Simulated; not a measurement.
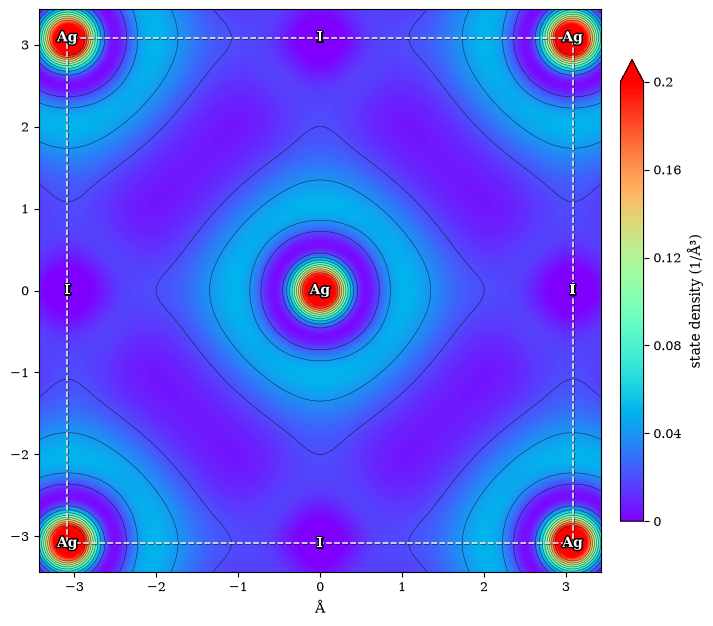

Figure 1: AgI. Density of the Kohn–Sham states from +0.7 to +1.3 eV about the valence-band maximum (the bottom of the conduction band), scaled to one electron a cell: a map on the (010) plane of the conventional cell.

Space group Fm-3m. Spin-orbit coupling, left out here, splits and shifts the levels of such heavy elements, by tenths of an eV up to several eV. The cell comes from a database of computed structures, not from a measurement.

Computed with an electronic-structure code, DFT PBE, scalar-relativistic, plane waves, PAW.

In a PAW calculation such maps are meaningful between the atoms, not at the nuclei.

Describe these states.

Projected on a minimal set of atomic orbitals (Löwdin), they are Ag 5s (85 %) and I 5p (10 %). In space (atomic cells sized by Bader volumes) the density divides as Ag about 60 % and I about 40 %. The two measures disagree here: the projection uses a minimal set of atomic orbitals, while the spatial cells share out diffuse density by volume.

Timing: of two timed runs behind this (inputs of 2 atoms), the shorter took 2.3 s of wall time and the longer 9.4 s, on one thread of Arm Neoverse V1. The hosts were shared, so the times are rough. The program was a development build.
